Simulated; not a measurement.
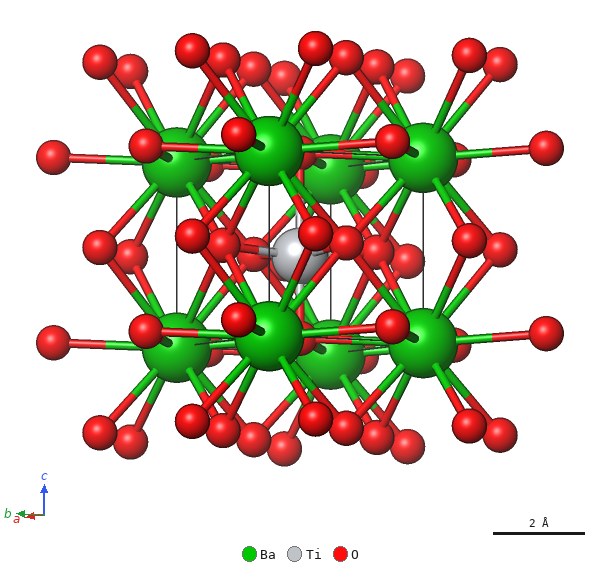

The starting point is solid BaTiO3 (built on the measured structure type) at its r2SCAN-relaxed geometry. A ball-and-stick model of the cell of the calculation, seen from a free direction.

These are results of DFT, r2SCAN, plane waves, PAW, not measurements. Set-up: plane-wave cutoff 500 eV; k-point mesh 6 × 6 × 6; occupations fixed; no spin polarisation.

The variant: The cell is strained by −2.7 % along b and none across it (volume −2.7 %). The atoms were relaxed with r2SCAN under that strain, and this is a single point on that geometry.

Predict the response.

Answer. Some distances before and after: O–Ti 1.993 → 1.941 to 1.992 Å, Ba–O 2.925 → 2.877 to 2.938 Å, Ba–O 2.813 → 2.775 Å, Ba–O 2.794 → 2.766 to 2.781 Å. The space group (tolerance 0.01 Å) goes from P4mm (No. 99) to Pmm2 (No. 25). It costs 9.8 meV per atom. Pressure: 0.0 GPa before, 5.2 GPa after. The principal stresses (compression positive) are 9.2 GPa along b, 3.5 GPa along a, 2.8 GPa along c. The forces stay under 0.01 eV/Å.

Drawn alike, the variant:

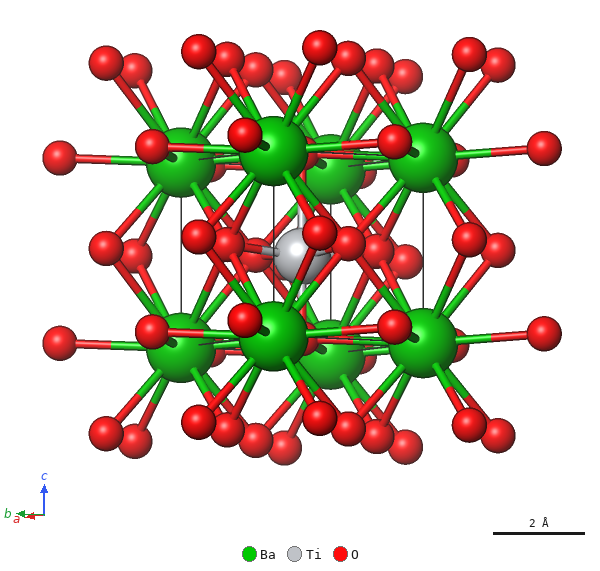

Run times: of two timed runs behind this (r2SCAN single point; inputs of 5 atoms), the shorter took 4.7 s of wall time and the longer 6.9 s, on 4 threads of Arm Neoverse V2. Launch command: `dft run input.yaml --threads 4 --pin off --max-ram 5529MiB --backend cpu --events-out ev --progress --plain --runs-dir out`. The hosts were shared, so the times are rough. The program was a development build.
